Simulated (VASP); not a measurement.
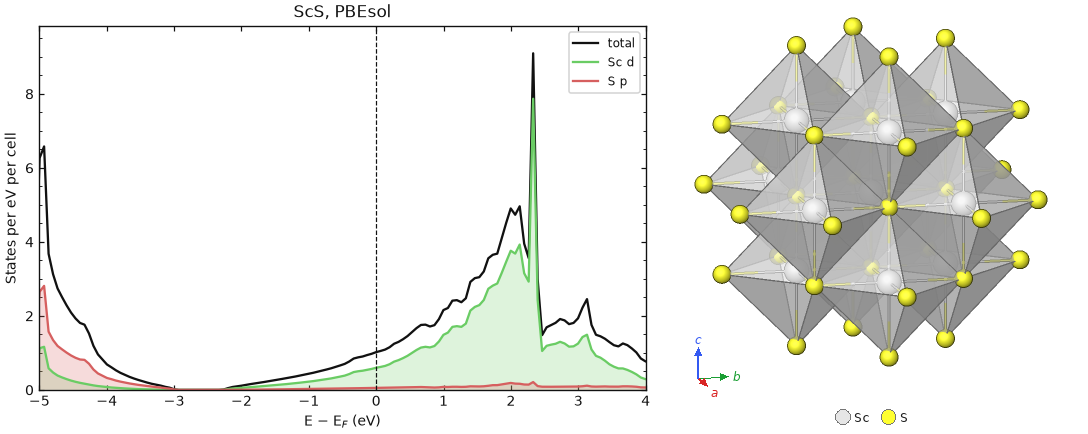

Density of states, beside the structure. Energies are counted from the Fermi level. The partial curves are projected inside the PAW spheres; the rest of the total lies in parts that aren't drawn and between the spheres.

System: rocksalt ScS, space group Fm-3m, 2 atoms in the primitive cell; cubic a = 5.155 Å.

Computed with VASP: PBEsol, VASP PAW PBE potentials, release 64 (Sc_sv, S), no spin polarisation, no spin-orbit coupling, 14×14×14 k mesh in the self-consistent step, 520 eV cutoff, Gaussian smearing of 0.3 eV.

Question: Metal or insulator, and how many states lie at the Fermi level?

Answer: It is a metal. The density of states at the Fermi level is about 1 per eV and cell (mean within 0.25 eV), or 0.51 per atom.

Question: What carries the states at the Fermi level?

Answer: By projected weight, the states within 0.3 eV of the Fermi level are Sc d almost alone (inside the spheres).

The density of states was taken on a 21×21×21 mesh with the tetrahedron method. The PAW data sets were made with another functional. The cell was derived from a database entry in an earlier step, so it needn't be the measured one.

Run time: the VASP run behind this (2 atoms in its input) took 2.4 min on one MPI rank of Intel Xeon Platinum 8488C (Sapphire Rapids). The command was `mpirun -np 1 vasp_std > vasp.out`. The host was shared, so the time is rough.
